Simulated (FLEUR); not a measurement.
**Energy of Al along an even scaling of the cell**

System: Al (2 atoms in the cell).
Method: Kohn-Sham DFT of a periodic cell, LDA, all-electron, no spin polarisation (FLEUR MaX-R8.1 (later development tree)).

The 5 runs differ only in the geometry, by an even scaling of the cell at fixed fractional positions. The structure derives from a Materials Project entry.

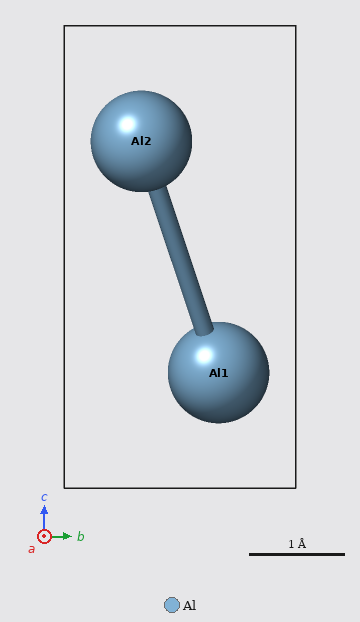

Figure 1. The structure of run 3 (ball-and-stick view of the cell of the calculation, along the a axis; atoms are numbered from 1 in the order of the input).

### Input of run 3
```
<?xml version="1.0" encoding="UTF-8" standalone="no"?>
<fleurInput fleurInputVersion="0.39">
   <comment>
      Al                                                                                                  
   </comment>
   <calculationSetup>
      <cutoffs Kmax="4.1" Gmax="12.7" GmaxXC="12.7" numbands="0"/>
      <scfLoop itmax="60" minDistance="0.00001" maxIterBroyd="15" imix="Anderson" alpha="0.05" precondParam="0.0" spinf="2.0" sdNocoIR="T"/>
      <coreElectrons ctail="T" frcor="F" kcrel="0" coretail_lmax="0"/>
      <xcFunctional name="vwn" relativisticCorrections="F"/>
      <magnetism jspins="1"/>
      <soc l_soc="F" theta="0.0" phi="0.0" spav="F"/>
      <expertModes spex="0" secvar="F"/>
      <geometryOptimization l_f="F" forcealpha="1.0" forcemix="BFGS" epsdisp="0.00001" epsforce="0.00001"/>
      <ldaU l_linMix="F" mixParam="0.05" spinf="1.0"/>
   </calculationSetup>
   <cell>
      <bzIntegration valenceElectrons="22.0" mode="hist" fermiSmearingEnergy="0.00183747">
         <kPointListSelection listName="default-1"/>
         <!-- k-points included here -->
         <xi:include xmlns:xi="http://www.w3.org/2001/XInclude" href="kpts.xml"> </xi:include>
      </bzIntegration>
      <!-- symmetry operations included here -->
      <xi:include xmlns:xi="http://www.w3.org/2001/XInclude" href="sym.xml"> </xi:include>
      <bulkLattice scale="1.0000000000">
         <bravaisMatrix>
            <row-1>    5.3147703520006262     0.0000000000000000     0.0000000000000000</row-1>
            <row-2>   -2.6573851759058265     4.6027261400968564     0.0000000000000000</row-2>
            <row-3>    0.0000000000000000     0.0000000000000000     9.1970135895095098</row-3>
         </bravaisMatrix>
      </bulkLattice>
   </cell>
   <atomSpecies>
      <species name="Aluminum (Al)" element="Al" atomicNumber="13">
         <mtSphere radius="2.39" gridPoints="813" logIncrement="0.014"/>
         <atomicCutoffs lmax="10" lnonsphr="10"/>
         <electronConfig flipSpins="F">
            <coreConfig>(1s1/2)</coreConfig>
            <valenceConfig>(2s1/2) (2p1/2) (2p3/2) (3s1/2) (3p1/2) (3p3/2)</valenceConfig>
            <stateOccupation state="(3p1/2)" spinUp="0.166667" spinDown="0.166667"/>
            <stateOccupation state="(3p3/2)" spinUp="0.333333" spinDown="0.333333"/>
         </electronConfig>
         <energyParameters s="3" p="3" d="3" f="4"/>
         <lo type="SCLO" l="0" n="2" eDeriv="0"/>
         <lo type="SCLO" l="1" n="2" eDeriv="0"/>
         <lo type="SCLO" l="2" n="3" eDeriv="2"/>
         <lo type="SCLO" l="3" n="4" eDeriv="2"/>
      </species>
   </atomSpecies>
   <atomGroups>
      <atomGroup species="Aluminum (Al)">
         <relPos label="                   1">1.000/3.000 -1.000/3.000 1.000/4.000</relPos>
         <relPos label="                   2">-1.000/3.000 1.000/3.000 -1.000/4.000</relPos>
         <force calculate="T" relaxXYZ="TTT"/>
      </atomGroup>
   </atomGroups>
   <output dos="F" band="F" slice="F">
      <checks vchk="F" cdinf="F"/>
      <bandDOS minEnergy="-.5*Htr" maxEnergy="0.5*Htr" sigma="0.015" storeEVData="T"/>
      <vacuumDOS vacdos="F" integ="F" star="F" nstars="0" locx1="0.0" locy1="0.0" locx2="0.0" locy2="0.0" nstm="0" tworkf="0.0"/>
      <unfoldingBand unfoldBand="F" supercellX="1" supercellY="1" supercellZ="1"/>
      <plotting iplot="0" polar="F">
         <plot TwoD="T" vec1="  1.0  0.0  0.0" vec2="  0.0  1.0  0.0" vec3="  0.0  0.0  1.0" zero="  0.0  0.0  0.0" file="plot"/>
      </plotting>
      <chargeDensitySlicing numkpt="0" minEigenval="0.0" maxEigenval="0.0" nnne="0" pallst="F"/>
      <specialOutput eonly="F"/>
      <moessbauerParams electricFieldGradient="T" isomerShift="T" coreHyperfine="T" valenceHyperfine="T"/>
      <magneticCircularDichroism mcd="F" energyLo="-10.0" energyUp="0.0"/>
   </output>
  <!-- We include the file relax.xml here to enable relaxations (see documentation) -->
  <xi:include xmlns:xi="http://www.w3.org/2001/XInclude" href="relax.xml"> <xi:fallback/> </xi:include>
</fleurInput>
```

Command:
```bash
inpgen -f crystal.txt -profile fastHighL; fleur_MPI
```

Run 2 has the same physical settings and fractional positions; its lattice vectors (Å) are:
```
   2.774445    0.000000    0.000000
  -1.387222    2.402739    0.000000
   0.000000    0.000000    4.801074
```

### Results, with one run withheld

| run | volume per atom (Å³) | free energy per atom, from the lowest run given (meV) |
| --- | --- | --- |
| 1 | 15.669 | 0.00 |
| 2 | 16.003 | ? |
| 3 | 16.669 | 4.92 |
| 4 | 17.336 | 22.87 |
| 5 | 17.670 | 35.33 |

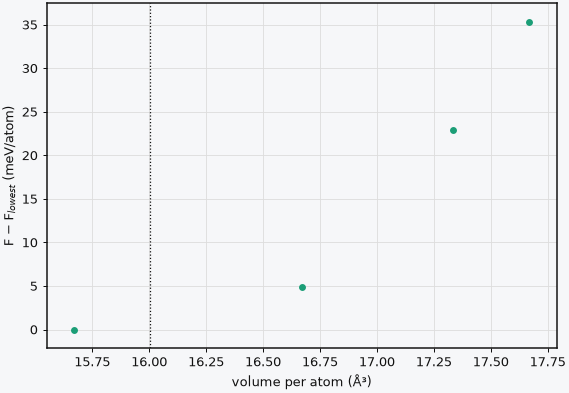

Figure 2. Free energy per atom of the runs given; the dotted line marks run 2.

What should run 2 give?

A quadratic polynomial in V^(−2/3) (the Birch–Murnaghan form), fitted to the 4 runs given, misses them by at most 0.04 meV per atom. With x = V^(−2/3) − 0.15241 Å⁻², it reads F = 7.7843 − 3699.6 x + 3.6094e+05 x² (meV per atom). At run 2 it gives −1.69 meV per atom, and the run itself gives −1.76. The fit has its minimum at 15.993 Å³ per atom, where V d²F/dV² gives 79.8 GPa. Cell shape and fractional positions are held, so this is the stiffness under even scaling; the relaxed bulk modulus wasn't computed.

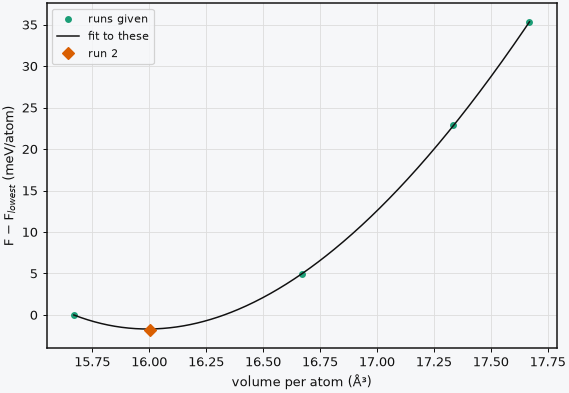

Figure 3. The fit and the withheld run.

### Output (run 2)
```
Welcome to FLEUR        (www.flapw.de)
      MaX-Release 8.1          (www.max-centre.eu)

 ========== k-point set info ==========
 Selected k-point list: default-1
 k-point list type: mesh
 11 x 11 x 6
 Number of k points: 64

 ------------Calculation Setup---------------------------
 Number of MPI-tasks      :            1
 Number of PE/node        :            1
 Number of OMP-threads    :            1
 Most efficient MPI parallelization for:
           1           2           4           8          16          32          64
 Additional eigenvalue parallelization possible
 Number of basis functions:          320
 Approximate size of matrices (H+S) per k-point:         0.002 GB
 --------------------------------------------------------

 Iteration:     1   Distance:       3.94740696 me/bohr^3

 Iteration:     2   Distance:       3.72461296 me/bohr^3

 Iteration:     3   Distance:       1.13332910 me/bohr^3

 Iteration:     4   Distance:       0.09636409 me/bohr^3

 Iteration:     5   Distance:       0.07849093 me/bohr^3

 Iteration:     6   Distance:       0.00503771 me/bohr^3

 Iteration:     7   Distance:       0.00613434 me/bohr^3

 Iteration:     8   Distance:       0.00074731 me/bohr^3

 Iteration:     9   Distance:       0.00004478 me/bohr^3

 Iteration:    10   Distance:       0.00002930 me/bohr^3

 Iteration:    11   Distance:       0.00000086 me/bohr^3

 ********************************************************************
 Run finished successfully
 Stop message:
   all done
 ********************************************************************
```

Timing: 5 timed runs behind this (LDA equation of state; inputs of 2 atoms) took 20 to 23 s of wall time each (median 22 s), on one thread of Arm Neoverse V2. The hosts were shared, so the times are rough.
